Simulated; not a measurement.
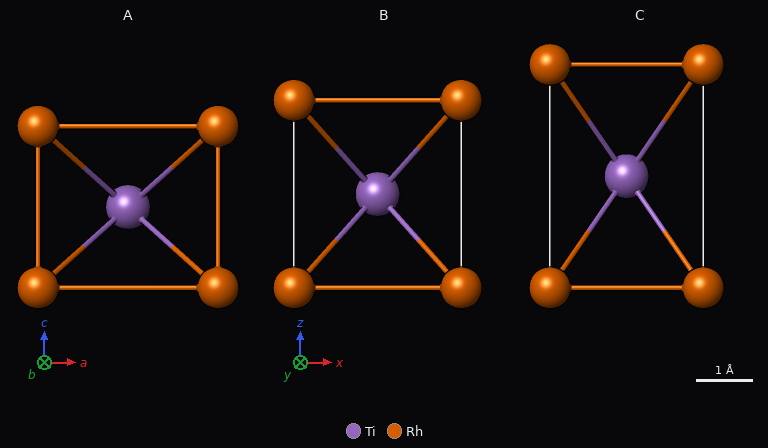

A scan of solid TiRh (P4/mmm): the ratio of the cell's length along z to its lengths across, counted as 1 for the reference, is changed at fixed volume (a c/a path), with the atoms kept at their fractional coordinates. x, y and z are the Cartesian axes of the input. A ball-and-stick model of the cell of the calculation, seen along the b axis.

Computed with an electronic-structure code, DFT PBEsol, scalar-relativistic, plane waves, PAW. (plane-wave cutoff 420 eV; k-point mesh 18 × 18 × 16; occupations gaussian; smearing width 0.15 eV; no spin polarisation). Energies (free energies at the smearing named) are counted from the cell as listed in its source, which wasn't relaxed.

**Order these geometries by energy, lowest first.**

Lowest first: B (the relative ratio 1.00, 0.0 meV/atom), A (the relative ratio 0.80, 17.6 meV/atom), C (the relative ratio 1.30, 184.4 meV/atom). Over the whole scan: of the computed points the lowest is at the relative ratio 1.05, −1.2 meV/atom. Further local minima among the points: 0.85 (12.9 meV/atom). The end points stand at 17.6 meV/atom (0.80) and 184.4 meV/atom (1.30). The unrelaxed reference is under a pressure of −6.7 GPa. The distortion keeps the space group P4/mmm. At the relative ratio 1.30 the cell of the drawing goes a 2.988 → 2.738 Å, b 2.988 → 2.738 Å, c 3.350 → 3.990 Å.

Cost: 9 of the runs behind this (PBEsol single point; inputs of 2 atoms) took 13 to 21 s of wall time each (median 18 s), on one thread of Arm Neoverse V1. Launch command: `dft run input.yaml --threads 1 --pin off --max-ram 2560MiB --backend cpu --events-out ev --progress --plain --runs-dir out`. The hosts were shared with other jobs. The program was a development build.
